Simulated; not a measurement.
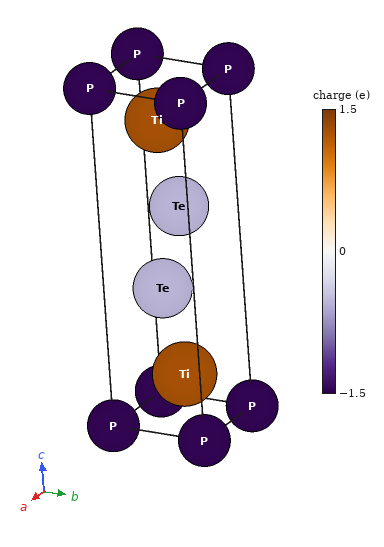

Figure: spheres-only view slightly off an axis. Atoms at the boundary of the cell (the run's own, in a reduced setting) (the box) are drawn once for each face, edge or corner they touch. The atoms of this Ti2Te2P cell are coloured by their Bader charge.

The calculation used an electronic-structure code, DFT LDA, scalar-relativistic, plane waves, PAW, with a 420 eV plane-wave basis, k-points about 0.17 Å⁻¹ apart, Gaussian smearing of 0.1 eV, no spin polarisation.

> Which atoms are positive and which negative?

Most positive: Ti; most negative: P. Charges: about Ti +1.3 e; Te -0.5 e; P -1.5 e.

The cell started as a structure listed in the Materials Project. Earlier steps of the study may have refined or changed the cell and positions. The program was used for an electronic-structure calculation on it.

Time and hardware: the LDA single point behind this (5 atoms in its input) took 92 s of wall time on 2 threads of Arm Neoverse V2, with a peak memory of 1.5 GiB. The host was shared, so the time is rough. The program was a development build.
